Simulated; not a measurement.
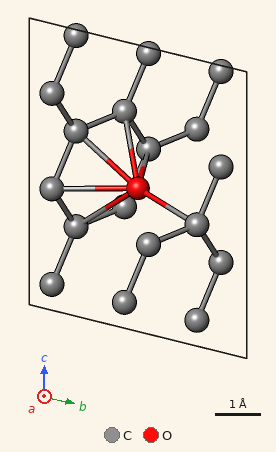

This is the input geometry for a relaxation of a defect cell of composition C$_{18}$O. The picture is a ball-and-stick view of the cell of the calculation (origin shifted), seen along the a axis.

Case: O interstitial, charge +0, atoms relaxed at the host's cell.

The calculation used an electronic-structure code, DFT PBE+D3(BJ), scalar-relativistic, plane waves, PAW.

The input:
```yaml
crystal:
  lattice:
    - [-0.7330683218, 3.6973851339, -3.3702827544]
    - [-0.7330683218, -3.6973851339, -3.3702827544]
    - [-5.6709571532, 0.0, 3.4026574365]
  atoms:
    - { symbol: C, position: [0.3888381359, 0.7221714692, 0.1111236645] }
    - { symbol: C, position: [0.3888381359, 0.3888381359, 0.7777903311] }
    - { symbol: C, position: [0.0555048025, 0.0555048025, 0.1111236645] }
    - { symbol: C, position: [0.3888381359, 0.0555048025, 0.4444569978] }
    - { symbol: C, position: [0.0555048025, 0.7221714692, 0.7777903311] }
    - { symbol: C, position: [0.7221714692, 0.3888381359, 0.1111236645] }
    - { symbol: C, position: [0.0555048025, 0.3888381359, 0.4444569978] }
    - { symbol: C, position: [0.7221714692, 0.0555048025, 0.7777903311] }
    - { symbol: C, position: [0.7221714692, 0.7221714692, 0.4444569978] }
    - { symbol: C, position: [0.2778285308, 0.6111618641, 0.8888763355] }
    - { symbol: C, position: [0.2778285308, 0.2778285308, 0.5555430022] }
    - { symbol: C, position: [0.9444951975, 0.9444951975, 0.8888763355] }
    - { symbol: C, position: [0.2778285308, 0.9444951975, 0.2222096689] }
    - { symbol: C, position: [0.9444951975, 0.6111618641, 0.5555430022] }
    - { symbol: C, position: [0.6111618641, 0.2778285308, 0.8888763355] }
    - { symbol: C, position: [0.9444951975, 0.2778285308, 0.2222096689] }
    - { symbol: C, position: [0.6111618641, 0.9444951975, 0.5555430022] }
    - { symbol: C, position: [0.6111618641, 0.6111618641, 0.2222096689] }
    - { symbol: O, position: [0.7291666667, 0.6736111111, 0.9652777778] }
  host:
    lattice:
      - [2.1346751583, -1.2324617113, -0.0107915607]
      - [2.1346751583, 1.2324617113, -0.0107915607]
      - [-1.4016068366, 0.0, 3.3810743151]
    atoms:
      - { symbol: C, position: [0.833371533, 0.833371533, 0.0001140594] }
      - { symbol: C, position: [0.166628467, 0.166628467, 0.9998859406] }
basis:
  ecutwfc: 420
  xc_grid: 2
kpoints:
  mp_grid: { grid: [3, 3, 2], shift: [0.0, 0.0, 0.5] }
hamiltonian:
  xc: pbe
  dispersion: d3bj
scf:
  occupations: { method: gaussian, width: 0.01 }
output:
  forces: true
  stress: false
  eigenvalues: true
  charged_corrections: { defect_position: [0.72916667, 0.67361111, 0.96527778] }
  write_density: true
  write_potential: true
  elf: true
  volumetric_format: npy
relax:
  adjacent_minimum: "off"
  f_tol: 0.025
  max_steps: 45
```

Command:
```bash
dft run input.yaml --threads 4 --pin off --max-ram 10240MiB --backend cpu --events-out ev --progress --plain --runs-dir out
```

### Predict the outcome.

Over 9 accepted moves (11 points after the start) the energy falls by 3.153 eV per cell of the calculation. The largest force component goes from 6.2 to 0.013 eV/Å. The line search rejected the trial steps at points 7, 9 of the run, counted from 0. The largest move is that of O19, 0.78 Å roughly along [1 2 1]. By element the largest moves are O 0.78 Å, C 0.19 Å. The lattice vectors keep their values. Among the contacts that change: C3–O19 2.330 → 1.424 Å, C15–O19 1.969 → 2.783 Å, C2–O19 2.125 → 2.920 Å, C6–O19 1.903 → 2.507 Å. New near contacts form, among them: C3–O19 (2.33 → 1.42 Å). Among the angles between lasting bonds that change: C12–C5–C14 120.0° → 116.8°, C10–C5–C14 120.0° → 122.7°. The run took 36 s on 4 threads of Arm Neoverse V2, on a shared host, peak memory 0.47 GiB.

History of the run:

| step | E − E(0), meV/atom | largest force component, eV/Å | note |
| --- | --- | --- | --- |
| 0 | 0.00 | 6.1705 |  |
| 1 | -62.88 | 3.0161 |  |
| 2 | -83.99 | 1.4779 |  |
| 3 | -98.11 | 1.7145 |  |
| 4 | -111.35 | 1.3008 |  |
| 5 | -124.75 | 1.9433 |  |
| 6 | -151.90 | 1.6501 |  |
| 7 | -133.09 | 4.8562 | rejected |
| 8 | -165.20 | 0.2126 |  |
| 9 | -158.61 | 1.1515 | rejected |
| 10 | -165.94 | 0.0633 |  |
| 11 | -165.96 | 0.0131 |  |

The end point in the same view:

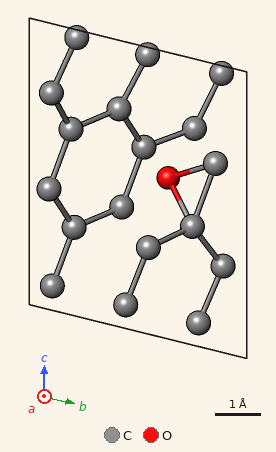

Limits of the set-up: the periodic images lie only 5.1 Å apart, so the values are limited by the cell's size.
